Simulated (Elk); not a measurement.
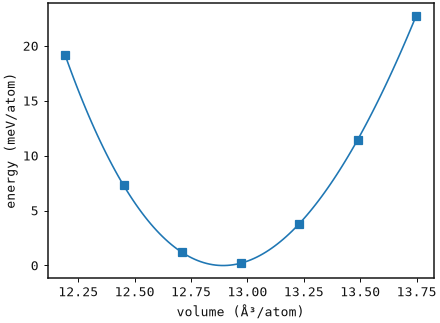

The figure shows the energy against volume.

Computed with Elk 11.2.3 (patched build): all-electron LAPW DFT, no spin polarisation; energies at scaled volumes of the given cell, shape and fractions fixed, counted from the fit's minimum, third-order Birch-Murnaghan fit. Level: PBEsol.

### For which of these solids was it computed?
A. CdO, Fm-3m (No. 225)
B. Ir, Fm-3m (No. 225)
C. TlBr, Pm-3m (No. 221)

A, CdO: energy from 0.21 meV/atom to 22.74 meV/atom, V0 12.89 Å³/atom, B0 145 GPa. The others give: Ir, energy from 0.02 meV/atom to 65.71 meV/atom, V0 14.04 Å³/atom, B0 387 GPa; TlBr, energy from 0.20 meV/atom to 26.24 meV/atom, V0 29.99 Å³/atom, B0 26.8 GPa.

For TlBr, limits of the calculation: spin-orbit coupling left out, heavy elements.

Run times: 3 timed runs behind this took 5.2 to 6.3 min of wall time each, on 2 to 4 threads of various Arm Neoverse and Intel Xeon processors. The hosts were shared, so the times are rough.
